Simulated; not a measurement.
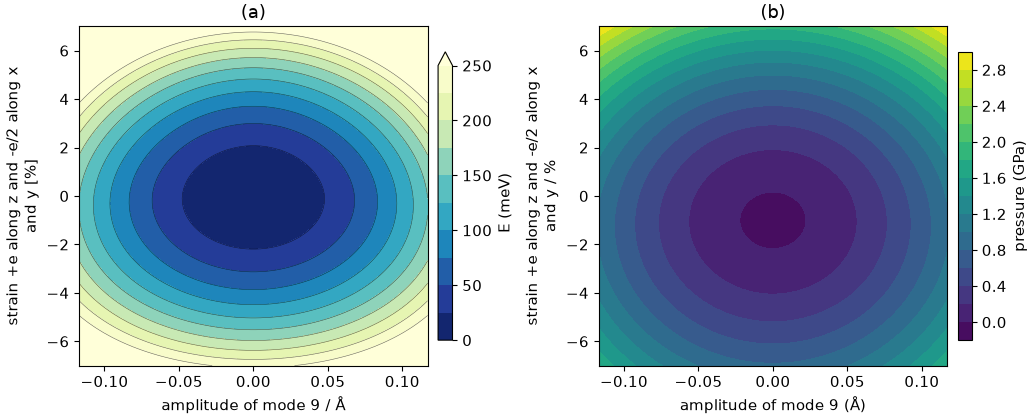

TiAl₃ (I4/mmm, No. 139; 4 atoms in the cell). 
- The energy is mapped over a normal mode and a strain (zone-centre modes of the 4-atom cell of this scan) (x along [1 0 0], y along [0 1 0], z along [0 0 1] of the conventional cell).
- The first coordinate is: amplitude of mode 9 (331 cm⁻¹), largest displacement in the unstrained cell; the second: strain +e along z and -e/2 along x and y.
- Nothing is relaxed (the pattern is fixed in fractional coordinates).
- The scan uses a 5 × 5 grid; 15 points were computed and 10 follow by symmetry.
- Points are written as (first, second).
- Energies are in meV per cell, from the lowest grid point.
- Theory: DFT PBE, scalar-relativistic, plane waves, PAW. Settings: cutoff 520 eV, k-mesh 14×14×14, gaussian smearing 0.15 eV, no spin polarisation.

Panel (a) is the energy; panel (b) is the computed pressure, in GPa.

Drawn: filled contours, one colour for all values above the top of the scale. Between grid points the surface is interpolated.

> How does the pressure vary over the map, and what is it at the lowest grid point?

It runs from −0.01 GPa at (0.000 Å, 0.0 %) to 3.00 GPa at (−0.117 Å, 7.0 %). At the lowest grid point, (0.000 Å, 0.0 %), it is −0.01 GPa.

| second ↓, first → | −0.117 | −0.059 | 0.000 | 0.059 | 0.117 |
| --- | --- | --- | --- | --- | --- |
| 7.0 | 3.00 | 2.14 | 1.85 | 2.14 | 3.00 |
| 3.5 | 1.62 | 0.81 | 0.54 | 0.81 | 1.62 |
| 0.0 | 1.02 | 0.25 | −0.01 | 0.25 | 1.02 |
| −3.5 | 1.10 | 0.37 | 0.12 | 0.37 | 1.10 |
| −7.0 | 1.75 | 1.06 | 0.83 | 1.06 | 1.75 |

PAW datasets: the set soft_1.

Cost: the run behind this (4 atoms in its input) took 12 min (wall time) on 2 threads of Arm Neoverse N1. Command: `dft run input.yaml --threads 2 --pin off --max-ram 4096MiB --backend cpu --events-out ev --progress --plain --runs-dir out`. The host was shared, and the program was a development build.
